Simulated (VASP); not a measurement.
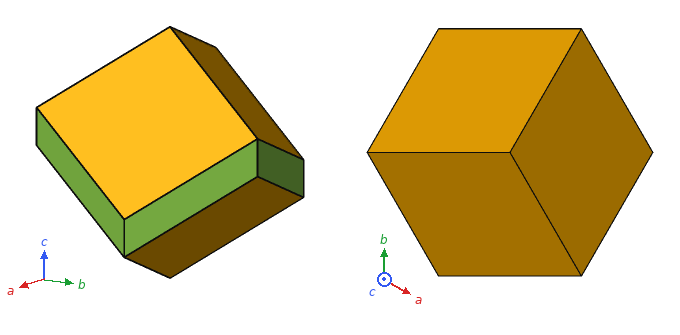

Two views of one computed crystal shape (BFDH rule; symmetry-equivalent faces share a colour; the right view looks down the c axis). A face and its opposite count as equivalent. Forms under 0.4 % of the area are left out.

Q: Which crystal system and Laue class does the shape show?

A: Trigonal, Laue class -3m. A BFDH shape is always centrosymmetric and shows few forms, so it can't tell the point group within that class, and the other Laue class of the same system could look alike. It was computed for SiO2 in R32, with forms {101} and {110}.

Origin: coordinates from a relaxation with VASP, VASP Kohn-Sham DFT of a periodic cell, LDA, VASP PAW LDA potentials, recommended.

The LDA cell relaxation behind this (9 atoms in its input) took 2.1 min (wall time) on 4 MPI ranks of Intel Xeon Platinum 8488C (Sapphire Rapids). The command was `mpirun -np 4 vasp_std > vasp.out`. The host was shared with other jobs.
